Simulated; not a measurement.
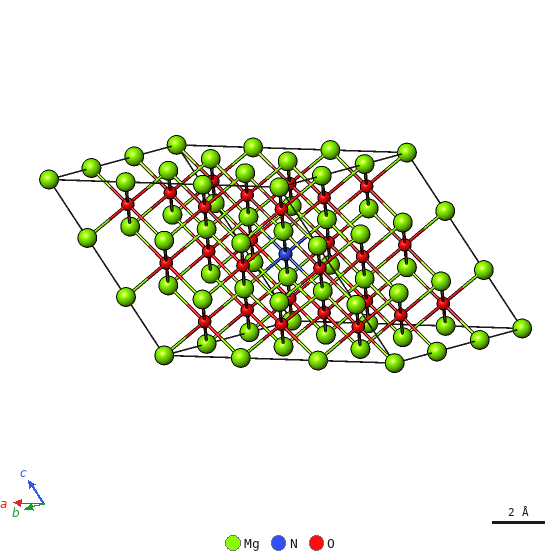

Shown here is a ball-and-stick view of the crystal, taken from a general direction. The wireframe shows the supercell. The host is MgO, in a cell of 54 sites, and the cell carries a charge of +1.

Spot the defect.

Nitrogen on an oxygen site (a substitutional impurity). It is bonded to six Mg in an octahedral arrangement at about 2.2 Å.

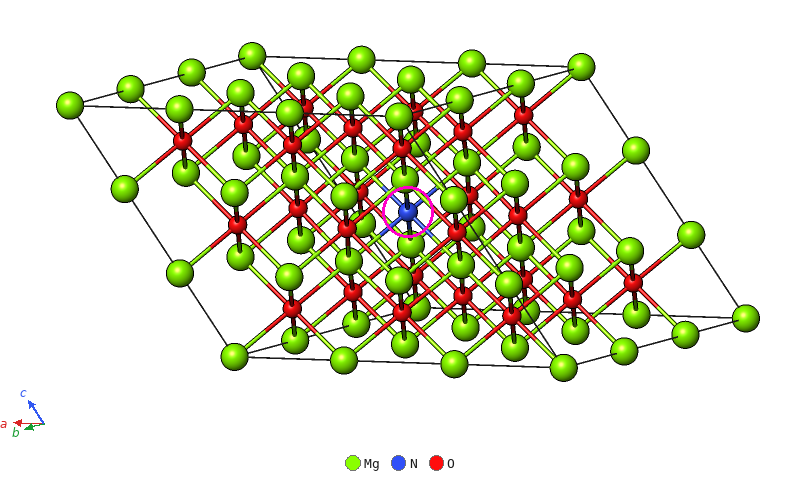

The same cell with a ring at the defect's site.

The atoms were relaxed in the host's cell with DFT PBE, scalar-relativistic, plane waves, PAW.

Cost: the PBE relaxation behind this took 9.6 s of wall time on 4 threads of Intel Xeon 6975P-C (Granite Rapids). Shared machine; development build.
